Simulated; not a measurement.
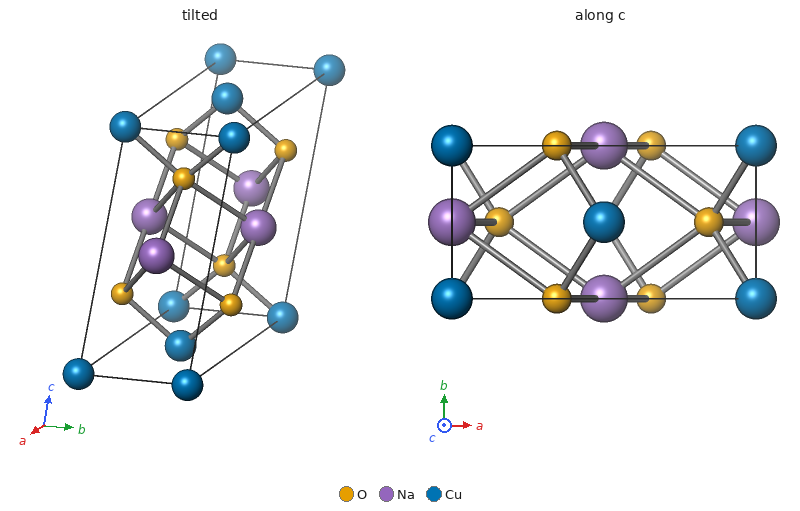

Ball-and-stick drawing of the structure, looking slightly off an axis and along the c axis. The frame is the conventional unit cell; atoms at its boundary are shown with their periodic copies. Cell: a = 6.29 Å, b = 2.72 Å, c = 6.04 Å, α = 90.00°, β = 120.76°, γ = 90.00°.

Note that this is a structure as deposited in the Crystallography Open Database, scaled to 96.9 % of the listed volume, and that it hasn't been relaxed. It went into a calculation with the program.

Question: Characterise what is shown.

Answer: Its composition is NaCuO₂. The atoms follow space group C2/m (No. 12); the Bravais lattice is base-centred monoclinic. Counting shared atoms by their share gives 2 Na, 2 Cu, 4 O, or 8 atoms. Around each O lie three Na and two Cu (about 2.3 to 2.4 Å to Na, 1.8 Å to Cu). Na is linked to six O in a distorted octahedral arrangement at about 2.3 to 2.4 Å. Each Cu atom is coordinated by four O in a distorted square planar arrangement at about 1.8 Å. Some metal-metal contacts may not be counted. With all bonds counted the structure is a three-dimensional framework. Leaving out the bonds to Na, what remains is CuO2 chains along [010].

Setup: DFT, PAW plane waves, PBE+U; plane waves up to 420 eV, k-points about 0.35 Å⁻¹ apart, Gaussian smearing of 0.015 eV, U = 4.21 eV and J = 0.87 eV on Cu d, no spin polarisation.

Question: What is the electronic character?

Answer: A semiconductor at this level, with a gap of 0.73 eV on the k-mesh.

Question: List the Bader charges.

Answer: Na +0.86 e; Cu +1.14 e; O -1.00 e.

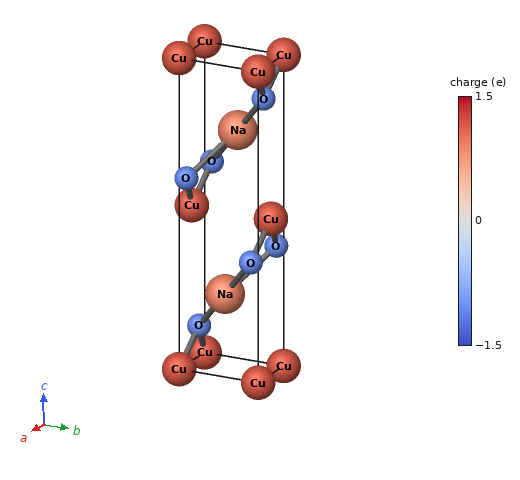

The atoms coloured by those charges. The run's cell of 8 atoms is drawn in a reduced setting, so axes and origin can differ from the first picture.

Question: Is the structure in equilibrium?

Answer: No. The largest force is 0.40 eV/Å, on O. The pressure is 8.3 GPa, so the cell would expand.

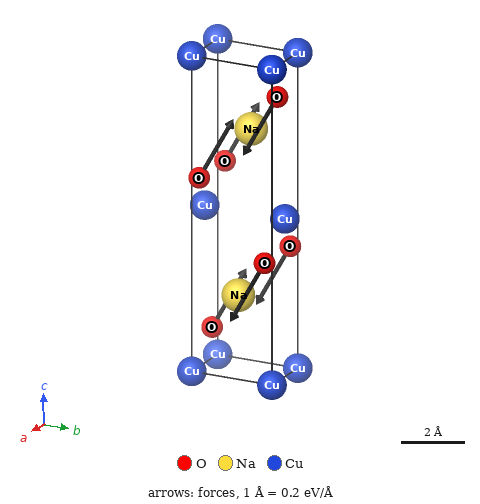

The forces as arrows. The run's cell of 8 atoms is drawn in a reduced setting, so axes and origin can differ from the first picture.

Cost: the run behind this (8 atoms in its input) took 68 s (wall time) on one thread (processor not recorded). The program was a development build.
